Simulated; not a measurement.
MgO$_{2}$

Input file:

```
crystal:
  lattice:
    - [1.5830723976, 0.9139872749, 3.4467571555]
    - [-1.5830723976, 0.9139872749, 3.4467571555]
    - [0.0, -1.8279745499, 3.4467571555]
  atoms:
    - { symbol: Mg, position: [0.0, 0.0, 0.0] }
    - { symbol: O, position: [0.571214, 0.571214, 0.571214] }
    - { symbol: O, position: [0.428786, 0.428786, 0.428786] }
hamiltonian:
  xc: lda
  pseudopotentials: { kind: paw }
kpoints:
  mp_grid: { grid: [10, 10, 10] }
scf:
  occupations: { method: fermi_dirac, width: 0.05 }
output:
  forces: true
  stress: true
  eigenvalues: true
  write_density: true
  write_potential: true
  elf: true
  volumetric_format: npy
```

Launched as:

```sh
dft run input.yaml --threads 2 --pin off --max-ram 5632MiB --backend cpu --events-out ev --progress --plain --runs-dir out
```

Below, planes, directions and counts refer to the conventional cell (a = 3.17 Å, b = 3.17 Å, c = 10.34 Å, α = 90.00°, β = 90.00°, γ = 120.00°).

Space group R-3m; a cell that goes back to a database of computed crystals (as listed there, or changed since), not necessarily the ambient phase; computed pressure about −5 GPa in this cell.

Computed with Kohn-Sham DFT of a periodic cell, LDA, built-in PAW.

### Predict the valence pseudo-density and electron localisation function between the atoms.

O–O (1.47 Å): the density is about 1.8 e/Å³ at the midpoint; the ELF peaks at about 0.70 between the atoms.
Mg–O (2.08 Å): ρ is about 0.36 e/Å³ halfway; the ELF peaks at about 0.90 in the valence shell of O, 0.6 Å from its nucleus, and is about 0.35 at the midpoint (a closed-shell, largely ionic contact).

### Does the calculation make it a metal, or give it a gap?

It is gapped, with a Kohn–Sham gap of 2.4 eV on the k-point mesh, an upper bound to the gap of this method.

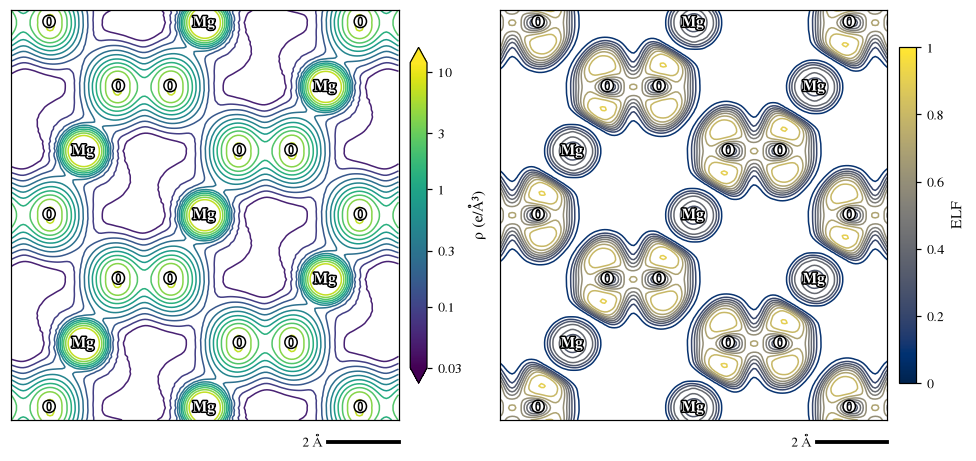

Computed valence pseudo-density and electron localisation function on the (110) plane of the conventional cell, in this order. 

The density is the valence pseudo-density of a PAW calculation; it isn't the true density close to the nuclei.
